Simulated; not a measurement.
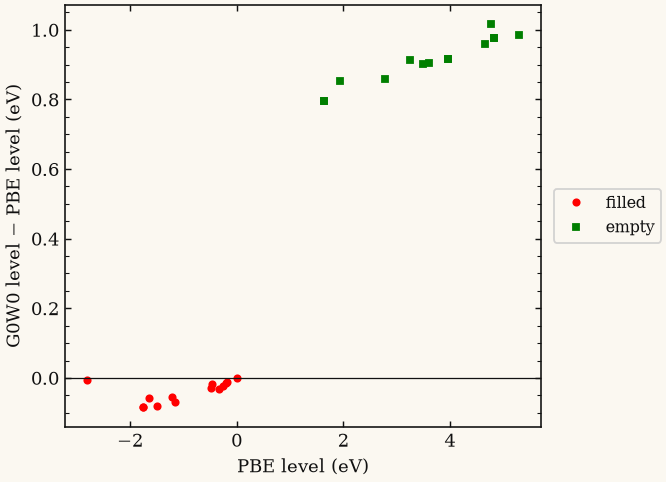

Change of each level from PBE to G0W0 against its PBE energy, both sets counted from their own valence top.

System: CsCl-type TlI, space group Pm-3m, 2 atoms in the cell, relaxed with r2SCAN+rVV10; cubic a = 4.186 Å. Starting point: PBE, built-in PAW set, no spin polarisation, no spin-orbit coupling, 4×4×4 k mesh, 420 eV cutoff, fixed occupations. Many-body step: G0W0 with empty bands 219, screening cutoff 120 eV and frequency treatment contour deformation.

### What does G0W0 do to the gap?

Over the k points that were corrected, the smallest gap goes from 1.64 eV in PBE (X to R) to 2.44 eV in G0W0 (X to R), a change of +0.80 eV (+48 %).

### What are the quasiparticle weights at the band edges?

The quasiparticle weight (renormalisation factor) lies between 0.72 and 0.80 for the top filled and first empty levels.

### Is the valence band stretched or squeezed?

Down to 2.8 eV under the top, the filled levels keep their spacing within a few percent.

```
k point  PBE direct gap (eV)  G0W0 direct gap (eV)
      X                 1.95                  2.80
      R                 3.39                  4.28
      M                 5.02                  6.00
```

Spin-orbit coupling is left out, which matters for Tl and I. The k mesh is thin for GW. Bands, cutoffs and mesh are finite, so these values aren't at the basis limit.

The run behind this (2 atoms in its input) took 39 s on 2 threads (processor not recorded). Launch command: `dft run input.yaml --threads 2 --pin off --max-ram 2211MiB --backend cpu --events-out ev --progress --plain --runs-dir out`. The program was a development build.
